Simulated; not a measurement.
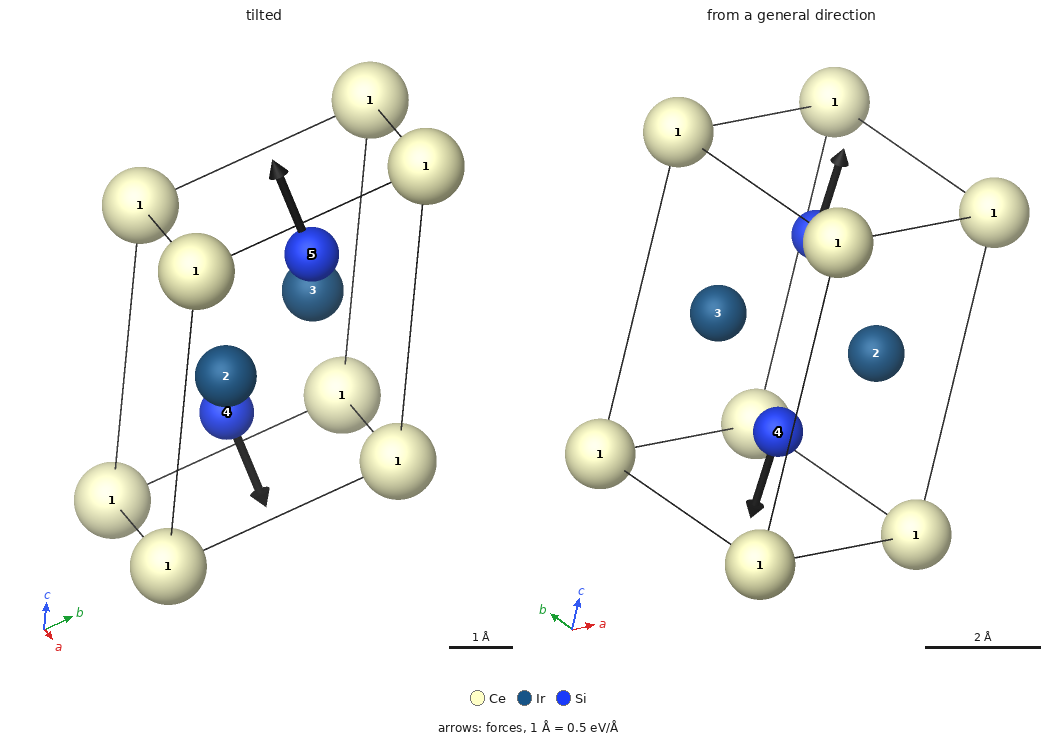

The crystal in a spheres-only representation, seen slightly off an axis and from a general direction. The parallelepiped is the simulation cell. The arrows are the computed forces on the atoms.

System: CeSi2Ir2. Results below were computed with DFT, PAW plane waves, PBE; the settings were a plane-wave cutoff of 420 eV, the zone sampled with 6×6×6 points, Gaussian smearing of 0.02 eV, no spin polarisation (a spin-restricted run, not always the ground state).

Question: Judging by the arrows, is the geometry relaxed?

Answer: No. The atoms still feel forces of up to about 0.67 eV/Å, far above a usual threshold of 0.01 to 0.03 eV/Å.

Question: Identify the atom with the maximum force.

Answer: Si4 and Si5, about 0.67 eV/Å.

The geometry is that of a structure as deposited in the Crystallography Open Database, scaled to 97.7 % of the listed volume, without relaxation. The program was used for an electronic-structure calculation on it.

Time and hardware: the run behind this (5 atoms in its input) needed 45 s of wall time on one thread (processor not recorded). The program was a development build.
